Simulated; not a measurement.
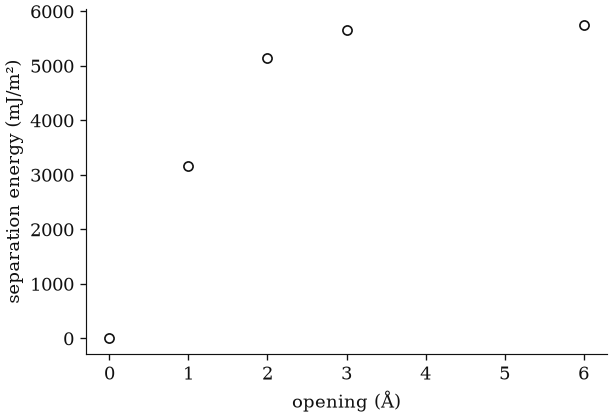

Plotted: separation energy against opening for SiNi₃, space group Pm-3m (No. 221).

The given structure:
```yaml
crystal:
  lattice:
    - [0.00000, -3.46125, 0.00000]
    - [0.00000, 0.00000, -3.46125]
    - [10.38374, 0.00000, 0.00000]
  atoms:
    - { symbol: Si, position: [0.00000, 0.00000, 0.91665] }
    - { symbol: Si, position: [0.00000, 0.00000, 0.24998] }
    - { symbol: Si, position: [0.00000, 0.00000, 0.58332] }
    - { symbol: Ni, position: [0.50000, 0.50000, 0.91665] }
    - { symbol: Ni, position: [0.50000, 0.50000, 0.24998] }
    - { symbol: Ni, position: [0.50000, 0.50000, 0.58332] }
    - { symbol: Ni, position: [0.00000, 0.50000, 0.08332] }
    - { symbol: Ni, position: [0.00000, 0.50000, 0.41665] }
    - { symbol: Ni, position: [0.00000, 0.50000, 0.74998] }
    - { symbol: Ni, position: [0.50000, 0.00000, 0.08332] }
    - { symbol: Ni, position: [0.50000, 0.00000, 0.41665] }
    - { symbol: Ni, position: [0.50000, 0.00000, 0.74998] }
```

Calculation: rigid opening of a crystal across a plane by lengthening cell vector c along the normal, one cut a cell, unrelaxed, by plane-wave density functional theory with PAW datasets, free energies less that of the undisturbed cell; scalar-relativistic. Level: PBEsol, no spin polarisation.

- wave cutoff: 420 eV
- k mesh: 13×13×5
- occupations: Gaussian
- smearing width: 0.15 eV
- k shift: (0, 0, 0) (mesh steps)
- start: relaxed
- height of the cut: 0 (fraction of cell vector c)

The point at opening 0.5 Å is left out of the plot. What does the calculation give there?

| opening (Å) | separation energy (mJ/m²) |
| --- | --- |
| 0.5 | 1310.0 |

Note: no spin polarisation, a magnetic state may lie lower.

Run times: 6 of the runs behind this (PBEsol single point; inputs of 12 atoms) needed 50 s to 2.6 min of wall time each (median 1.7 min), on 2 threads of Arm Neoverse V1. Launch command: `dft run input.yaml --threads 2 --pin off --max-ram 5120MiB --backend cpu --events-out ev --progress --plain --runs-dir out`. The hosts were shared, so the times are rough. The program was a development build.
